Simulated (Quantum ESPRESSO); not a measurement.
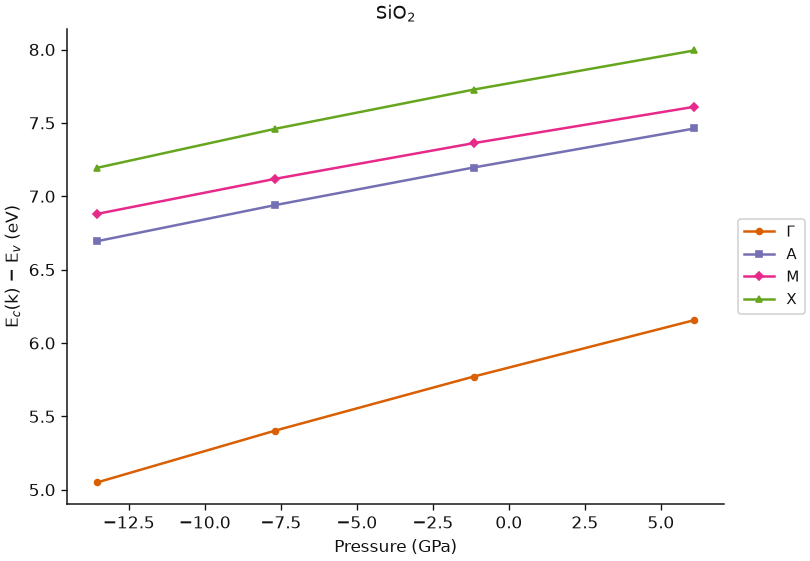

Lowest conduction level at each named k point, counted from the valence-band top at Γ.

System: rutile-type SiO₂, space group P4_2/mnm (No. 136), 6 atoms in the cell. The cell is scaled at fixed shape and fractional positions. At 7.88 Å³/atom, a = 4.205 Å, c = 2.675 Å (tetragonal axes). Level of theory: LDA, GBRV 1.5 LDA, no spin polarisation, no spin-orbit coupling, 6×6×10 k mesh, 612 eV cutoff; code Quantum ESPRESSO 7.5.

> How does each level move from −13.5 GPa to 6.1 GPa?

Γ rises by 1.11 eV, A rises by 0.77 eV, M rises by 0.73 eV and X rises by 0.80 eV.

> What are the pressure coefficients?

Straight lines through the points have slopes of +56 at Γ, +39 at A, +37 at M and +41 at X (meV per GPa).

> Which of these conduction levels is lowest, and does that change?

The lowest is the one at Γ, over the whole range, so among these points the gap stays direct.

The values:
| pressure | Γ (eV) | A (eV) | M (eV) | X (eV) | volume (Å³/atom) |
| --- | --- | --- | --- | --- | --- |
| −13.5 GPa | 5.05 | 6.69 | 6.88 | 7.19 | 8.04 |
| −7.7 GPa | 5.40 | 6.94 | 7.12 | 7.46 | 7.88 |
| −1.2 GPa | 5.77 | 7.20 | 7.36 | 7.73 | 7.72 |
| 6.1 GPa | 6.16 | 7.46 | 7.61 | 7.99 | 7.56 |

LDA, GGA and most meta-GGA functionals understate gaps. The usual form of SiO2 is α-quartz.

Run times: 4 timed runs behind this (LDA single point; inputs of 6 atoms) took 11 to 12 s of wall time each, on 2 MPI ranks of AMD EPYC 9R45 (Zen 5). Launch command: `OMP_NUM_THREADS=1 mpirun -n 2 pw.x -nk 2 -in pw.in > pw.out`. The hosts were shared, so the times are rough.
